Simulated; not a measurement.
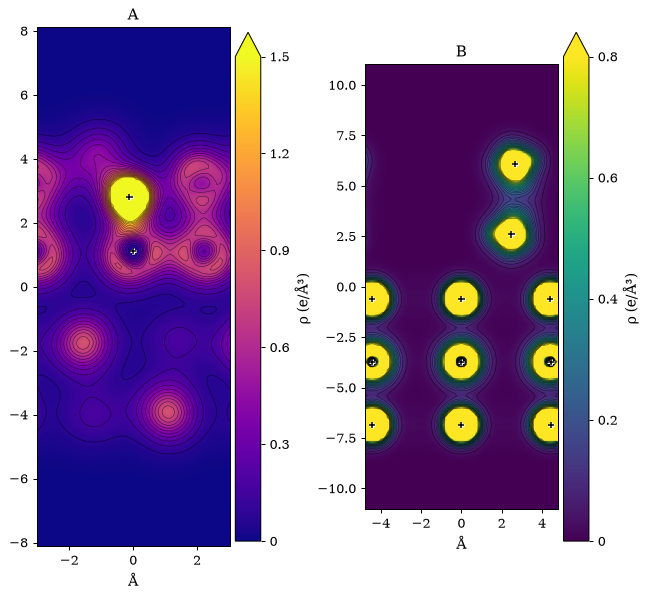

The valence charge density (pseudo) of 2 systems, each on a plane through atoms (crosses mark nuclei in the plane).

Computed with DFT PBE+D3(BJ), scalar-relativistic, plane waves, PAW.

System 1: P8N (slab), the (11̄0) plane of the calculation cell, a cut from vacuum to vacuum. Computed without spin polarisation.

```
CELL_PARAMETERS angstrom
3.32252 0.00000 0.00000
0.00000 4.16686 0.00000
0.00000 0.00000 26.26412
ATOMIC_POSITIONS crystal
P 0.50000 0.92810 0.32364
P 0.00000 0.57190 0.32364
P 0.50000 0.07190 0.40620
P 0.00000 0.42810 0.40620
P 0.00000 0.95292 0.51419
P 0.50000 0.58288 0.51564
P 0.00000 0.92096 0.59880
P 0.50000 0.24755 0.62240
N 0.50000 0.54784 0.58024
```

System 2: K12AlH6C2Cl13 (slab), the (010) plane of the calculation cell, a cut from vacuum to vacuum. 

Match each panel to its system.

Answer. Panel A is system 1, P8N: the plane holds P and N. Panel B is system 2, K12AlH6C2Cl13: the plane holds K, Cl and C.

Timing: of two timed runs behind this (PBE+D3(BJ) relaxation; inputs of 9 to 34 atoms), the shorter took 3.9 min of wall time and the longer 7.8 min, on 1 to 4 threads of Arm Neoverse V1 or Arm Neoverse V2. The hosts were shared with other jobs. The program was a development build.
